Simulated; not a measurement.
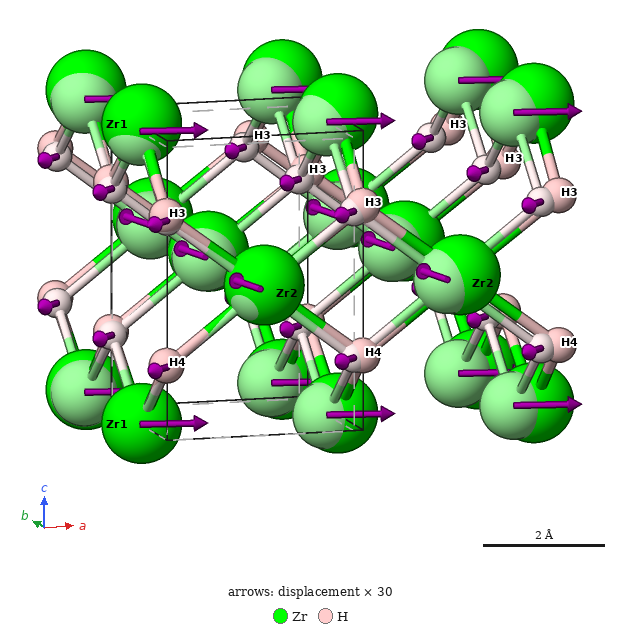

A symmetric starting cell of ZrH, drawn pale, and a changed version of it, drawn solid. The purple arrows show how the atoms are displaced (without the part that the change of the cell carries along), magnified 30 times. Besides, the cell is strained by +6.5 % along [1 1 0], +4.0 % along [1 −1 0], +2.2 % along c (volume +13.2 %). A ball-and-stick model of the cell of the calculation, repeated 2 × 2 × 1 with one cell outlined, seen slightly off an axis.

Computed with an electronic-structure code, DFT PBEsol, scalar-relativistic, plane waves, PAW. Set-up: plane-wave cutoff 420 eV; k-point mesh 12 × 12 × 8; occupations gaussian; smearing width 0.1 eV; no spin polarisation.

**How are the atoms displaced, and what does the calculation give?**

Atoms are displaced by up to 0.04 Å (root mean square over those that move 0.03 Å) relative to the cell: H3 0.02 Å along [−1 −1 0], Zr1 0.04 Å roughly along [3 −1 0]. No relaxation follows. The starting cell wasn't computed here and needn't be at equilibrium, so pressure and forces aren't due to the change alone. Some distances before and after: H–Zr 2.039 → 2.117 to 2.133 Å. The space group (tolerance 0.01 Å) goes from P4_2/mmc (No. 131) to Ama2 (No. 40). The pressure is −13.5 GPa (not all of it need come from the change, since the unchanged cell can be under pressure at this level too). The principal stresses (compression positive) are −12.1 GPa along c, −13.9 GPa along [1 −1 0], −14.4 GPa along [1 1 0]. The largest forces, 0.17 eV/Å, act on Zr1 and Zr2; on Zr1 it points along −a. The forces point straight back along the displacements (cosine −0.98).

Timing: the PBEsol single point behind this (4 atoms in its input) took 19 s (wall time) on one thread (processor not recorded). The command was `dft run input.yaml --threads 1 --pin off --max-ram 1331MiB --backend cpu --events-out ev --progress --plain --runs-dir out`. The program was a development build.
